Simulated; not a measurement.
# Al₂O₃: a changed input and its effect

System: Al₂O₃ (P-6m2, 5 atoms in the cell).
Method of the first run: DFT PBE+D3(BJ), scalar-relativistic, plane waves, PAW, PAW set soft_1, no spin polarisation.

The structure derives from a Materials Project entry. Text and figures count atoms from 1; the logs count them from 0 in places.

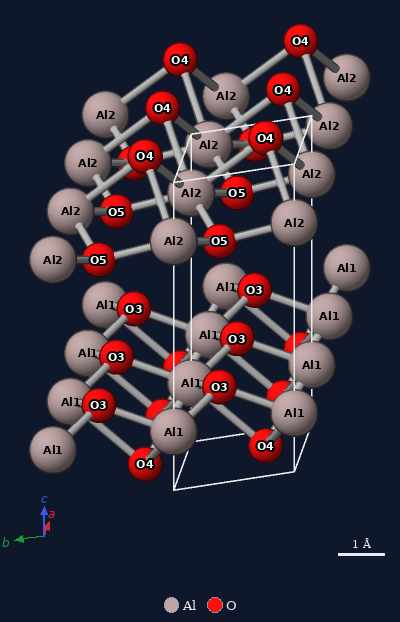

The structure (ball-and-stick view of the cell of the calculation, repeated 3 × 2 × 1, seen at an oblique angle; atoms are numbered from 1 in the order of the input).

The input, the first run:
```yaml
crystal:
  lattice:
    - [2.8924537055, 0.0, 0.0]
    - [-1.4462268528, 2.5049383882, 0.0]
    - [0.0, 0.0, 7.3605135856]
  atoms:
    - { symbol: Al, position: [0.0, 0.0, 0.1907358529] }
    - { symbol: Al, position: [0.0, 0.0, 0.8092641471] }
    - { symbol: O, position: [0.3333333333, 0.6666666667, 0.2635340166] }
    - { symbol: O, position: [0.6666666667, 0.3333333333, 0.0] }
    - { symbol: O, position: [0.3333333333, 0.6666666667, 0.7364659834] }
basis:
  ecutwfc: 520.0
kpoints:
  mp_grid: { grid: [9, 9, 4] }
hamiltonian:
  xc: pbe
  pseudopotentials: { kind: paw, paw: { folder: soft_1 } }
  dispersion: d3bj
scf:
  occupations: { method: gaussian, width: 0.05 }
output:
  forces: true
  stress: true
  eigenvalues: true
```

Command:
```bash
dft run input.yaml --threads 1 --pin off --max-ram 2048MiB --backend cpu --events-out ev --progress --plain --runs-dir out
```

Hardware: 1 thread of Arm Neoverse N1, 98 GiB of memory available, shared host.

Output, shortened to warnings, some set-up lines, iterations and results (the first run):
```
Basis set: ecut = 520 eV, 1467 PW (Γ), exchange–correlation on 48×48×120 points (8 copies of the dense FFT grid, shifted against one another)
Symmetry: 12 space group operations
k-points: 36 of 324 (time reversal used)
Initial density: superposition of atomic densities (chi_scale 0.1, normalization cell, long waves kept (reshape's long-wave potential 0.00 eV rms))
[...]
SCF iter   1: F=—  HF=-2786.983079 eV  |F-HF|=—  |Δ(HF+E_count)|=         —  Δρ=1.30e-1  dr2=8.88e0  ethr=3.10e-3  ⟨swp⟩=6.2  Hψ=3643  notcnv=0
SCF iter   2: F=—  HF=-2784.750795 eV  |F-HF|=—  |Δ(HF+E_count)|=    2.23e0  Δρ=7.02e-2  dr2=1.15e0  ethr=3.10e-3  ⟨swp⟩=3.1  Hψ=1823  notcnv=0  defer=36
SCF iter   3: F=—  HF=-2784.439036 eV  |F-HF|=—  |Δ(HF+E_count)|=   3.12e-1  Δρ=1.93e-2  dr2=1.04e-1  ethr=3.10e-3  ⟨swp⟩=2.4  Hψ=1221  notcnv=0
SCF iter   4: F=—  HF=-2784.443967 eV  |F-HF|=—  |Δ(HF+E_count)|=   4.93e-3  Δρ=3.00e-3  dr2=8.31e-3  ethr=4.35e-4  ⟨swp⟩=3.5  Hψ=1246  notcnv=0
SCF iter   5: F=—  HF=-2784.442085 eV  |F-HF|=—  |Δ(HF+E_count)|=   1.88e-3  Δρ=1.31e-3  dr2=6.56e-4  ethr=3.46e-5  ⟨swp⟩=2.1  Hψ=1087  notcnv=0
SCF iter   6: F=—  HF=-2784.441956 eV  |F-HF|=—  |Δ(HF+E_count)|=   1.29e-4  Δρ=3.95e-4  dr2=3.39e-5  ethr=2.73e-6  ⟨swp⟩=2.1  Hψ=842  notcnv=0
SCF iter   7: F=—  HF=-2784.441968 eV  |F-HF|=—  |Δ(HF+E_count)|=   1.19e-5  Δρ=8.60e-5  dr2=1.95e-6  ethr=1.41e-7  ⟨swp⟩=2.1  Hψ=911  notcnv=0
SCF iter   8: F=-2784.441970 eV  HF=-2784.441970 eV  |F-HF|=7.31e-8  |Δ(HF+E_count)|=   2.13e-6  Δρ=1.69e-5  dr2=7.10e-8  ethr=4.17e-10  ⟨swp⟩=4.6  Hψ=3354  notcnv=0
SCF 1 converged in 8 iterations: F = -2784.441970 eV  dr2 = 7.10e-8
SCF converged after 8 iterations
Free energy (F): -2784.441970 eV
Harris-Foulkes:  -2784.441970 eV  (|F-HF|=7.31e-8)
Internal energy: -2784.441970 eV  (E = F + TS)
E sigma→0 (E₀):  -2784.441970 eV
Fermi energy:    7.335632 eV
--- Per-component energies (eV) ---
  E_band       = -36.087298
  E_kinetic    = 568.915694
  E_local      = -1518.607140  (includes V_loc(G=0)·N_el)
  E_nonlocal   = 177.079898
  E_hartree    = 607.861804
  E_xc         = -295.240502
  E_vxc        = -339.174849  (∫ρ·V_xc dr)
  E_paw        = -1429.506190  (= ΣΔE_a)
  E_vpaw       = -140.020454  (= ΣTr[D̂ρ^β])
  E_aug_tail   = 0.000636  (compensation charges beyond the density's cutoff)
  E_ewald      = -893.995602
  E_disp       = -0.950570  (pairwise vdW)
  E_smearing   = -0.000000  (= −TS)
  E_closure    = 0.000000  (closes the sum)
  Σ components = -2784.441970   (vs F -2784.441970, Δ=0.00e0)
--- Forces (eV/Å), atoms counted from 1 ---
  atom   1  Al     0.00000000     0.00000000    -2.24878076
  atom   2  Al     0.00000000     0.00000000     2.24878076
  atom   3  O     -0.00000000     0.00000000     2.30728007
  atom   4  O      0.00000000     0.00000000     0.00000000
  atom   5  O     -0.00000000     0.00000000    -2.30728007
  max |Σ_I F_I| component: 4.07e-16 eV/Å
--- Stress (GPa, compression-positive) ---
        6.143365       0.000000       0.000000
        0.000000       6.143365       0.000000
        0.000000       0.000000       6.825154
  P = ⅓ Tr σ = 6.3706 GPa (63.706 kbar)
```

For the second run the input was changed thus:
```diff
-    - { symbol: O, position: [0.3333333333, 0.6666666667, 0.2635340166] }
+    - { symbol: O, position: [0.3333333333, 0.6666666667, 0.2977981479] }
-    - { symbol: O, position: [0.3333333333, 0.6666666667, 0.7364659834] }
+    - { symbol: O, position: [0.3333333333, 0.6666666667, 0.7022018521] }
+  algorithm: density_mixing
+magnetization:
+  spin_polarized: true
```

Predict how the results change.

With the same functional and potentials, the second run lies 14.6 meV per atom lower. The gap on the mesh goes from 4.62 to 3.85 eV. The pressure goes from 6.37 to −10.76 GPa. The largest force goes from 2.307 to 1.984 eV/Å. With spin allowed, the absolute moment of the cell comes to 0.00 μB. No starting moments were typed, and not all magnetic orders were tried. The number of SCF iterations is the same.

Output, shortened to warnings, some set-up lines, iterations and results (the second run):
```
Basis set: ecut = 520 eV, 1467 PW (Γ), exchange–correlation on 48×48×120 points (8 copies of the dense FFT grid, shifted against one another)
Symmetry: 12 space group operations
k-points: 36 of 324 (time reversal used)
Initial density: superposition of atomic densities (chi_scale 0.1, normalization cell, long waves kept (reshape's long-wave potential 0.33 eV rms))
[...]
SCF iter   1: F=—  HF=-2786.177002 eV  |F-HF|=—  |Δ(HF+E_count)|=         —  Δρ=5.44e-2 (↑5.44e-2 ↓5.44e-2)  dr2=6.46e0  dr2_m=0.00e0  M=0.000 μB ∫|m|=0.000 μB  β_m=0.30  …
SCF iter   2: F=—  HF=-2784.610600 eV  |F-HF|=—  |Δ(HF+E_count)|=    1.57e0  Δρ=1.94e-2 (↑1.94e-2 ↓1.94e-2)  dr2=6.41e-1  dr2_m=0.00e0  M=0.000 μB ∫|m|=0.000 μB  β_m=0.34  …
SCF iter   3: F=—  HF=-2784.520722 eV  |F-HF|=—  |Δ(HF+E_count)|=   8.99e-2  Δρ=1.18e-2 (↑1.18e-2 ↓1.18e-2)  dr2=1.68e-1  dr2_m=0.00e0  M=0.000 μB ∫|m|=0.000 μB  β_m=0.45  …
SCF iter   4: F=—  HF=-2784.521353 eV  |F-HF|=—  |Δ(HF+E_count)|=   6.31e-4  Δρ=6.06e-3 (↑6.06e-3 ↓6.06e-3)  dr2=5.85e-2  dr2_m=0.00e0  M=0.000 μB ∫|m|=0.000 μB  β_m=0.42  …
SCF iter   5: F=—  HF=-2784.514611 eV  |F-HF|=—  |Δ(HF+E_count)|=   6.74e-3  Δρ=1.08e-3 (↑1.08e-3 ↓1.08e-3)  dr2=1.21e-3  dr2_m=0.00e0  M=0.000 μB ∫|m|=0.000 μB  β_m=0.44  …
SCF iter   6: F=—  HF=-2784.514942 eV  |F-HF|=—  |Δ(HF+E_count)|=   3.30e-4  Δρ=2.87e-4 (↑2.87e-4 ↓2.87e-4)  dr2=7.09e-5  dr2_m=0.00e0  M=0.000 μB ∫|m|=0.000 μB  β_m=0.60  …
SCF iter   7: F=—  HF=-2784.514959 eV  |F-HF|=—  |Δ(HF+E_count)|=   1.70e-5  Δρ=4.75e-5 (↑4.75e-5 ↓4.75e-5)  dr2=1.81e-6  dr2_m=0.00e0  M=0.000 μB ∫|m|=0.000 μB  β_m=0.71  …
SCF iter   8: F=-2784.514960 eV  HF=-2784.514960 eV  |F-HF|=3.43e-8  |Δ(HF+E_count)|=   1.62e-6  Δρ=6.06e-6 (↑6.06e-6 ↓6.06e-6)  dr2=5.74e-8  dr2_m=0.00e0  M=0.000 μB …
SCF 1 converged in 8 iterations: F = -2784.514960 eV  dr2 = 5.74e-8
SCF converged after 8 iterations
Magnetization: 0.0000 μB (12.0000 up, 12.0000 down)
Absolute magnetization: 0.0000 μB (∫|ρ↑−ρ↓|)
Spin contamination: 0.0000 ħ² per cell (⟨S²⟩ above its minimum at these occupations)
Per-site moments (μB) at R_I (Å): [(0.0, 0.7617032902747874), (0.0, 0.7617032902747877), (0.0, 0.7617032902747874), (0.0, 0.8999438745434656), (0.0, 0.7617032902747877)]
Free energy (F): -2784.514960 eV
Harris-Foulkes:  -2784.514960 eV  (|F-HF|=3.43e-8)
Internal energy: -2784.514960 eV  (E = F + TS)
E sigma→0 (E₀):  -2784.514960 eV
Fermi energy:    6.748444 eV
--- Per-component energies (eV) ---
  E_band       = -34.118338
  E_kinetic    = 559.996536
  E_local      = -1263.760289  (includes V_loc(G=0)·N_el)
  E_nonlocal   = 174.484242
  E_hartree    = 484.485859
  E_xc         = -293.509043
  E_vxc        = -336.941293  (∫ρ·V_xc dr)
  E_paw        = -1426.828975  (= ΣΔE_a)
  E_vpaw       = -136.867459  (= ΣTr[D̂ρ^β])
  E_aug_tail   = 0.000623  (compensation charges beyond the density's cutoff)
  E_ewald      = -1018.439938
  E_disp       = -0.943976  (pairwise vdW)
  E_smearing   = -0.000000  (= −TS)
  E_closure    = -0.000000  (closes the sum)
  Σ components = -2784.514960   (vs F -2784.514960, Δ=0.00e0)
--- Forces (eV/Å), atoms counted from 1 ---
  atom   1  Al     0.00000000     0.00000000     1.63750411
  atom   2  Al     0.00000000     0.00000000    -1.63750411
  atom   3  O     -0.00000000    -0.00000000    -1.98431093
  atom   4  O      0.00000000     0.00000000     0.00000000
  atom   5  O     -0.00000000    -0.00000000     1.98431093
  max |Σ_I F_I| component: 2.04e-16 eV/Å
--- Stress (GPa, compression-positive) ---
      -10.570967      -0.000000      -0.000000
       -0.000000     -10.570967       0.000000
       -0.000000       0.000000     -11.140513
  P = ⅓ Tr σ = -10.7608 GPa (-107.608 kbar)
```

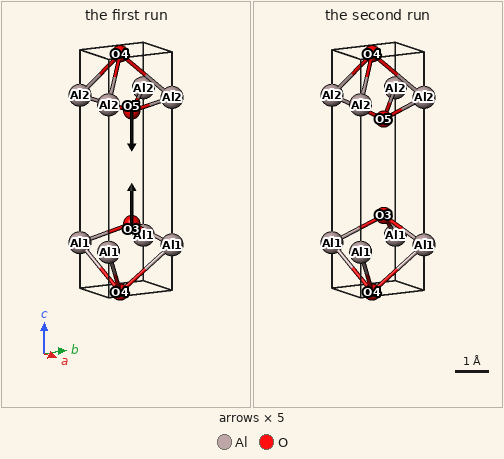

The two input geometries at one scale (ball-and-stick view of the cell of the calculation, seen slightly off an axis). The black arrows on the first give the shifts of the atoms relative to the cell, magnified 5 times. The largest moves, 0.25 Å, are those of O3 and O5. Al stays in place. The cell doesn't change. Among the contacts that change: Al1–O3 1.754 → 1.847 Å.

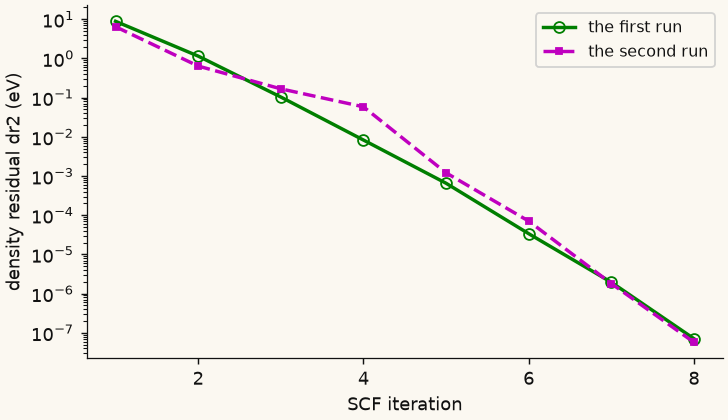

Convergence of the two runs: density residual dr2 against the SCF iteration. The first run takes 8 iterations in all, and the second run takes 8.

The two runs side by side:

```tsv
quantity	the first run	the second run
outcome	converged	converged
free energy per atom (eV)	−556.8884	−556.9030
gap on the mesh (eV)	4.62	3.85
pressure (GPa)	6.37	−10.76
largest force (eV/Å)	2.307	1.984
SCF iterations	8	8
irreducible k-points	36	36
plane waves at Γ	1467	1467
net moment of the cell (μB)	–	0.00
absolute moment of the cell (μB)	–	0.00
wall time (shared host)	9.2 s	9.2 s
```

For the first run: The cell is under a pressure of 6.4 GPa at this level, so it is not at its volume of zero pressure. For the second run: Warnings: spin is on but no starting moments are given. The cell is under a tension of 10.8 GPa at this level, so it is not at its volume of zero pressure.
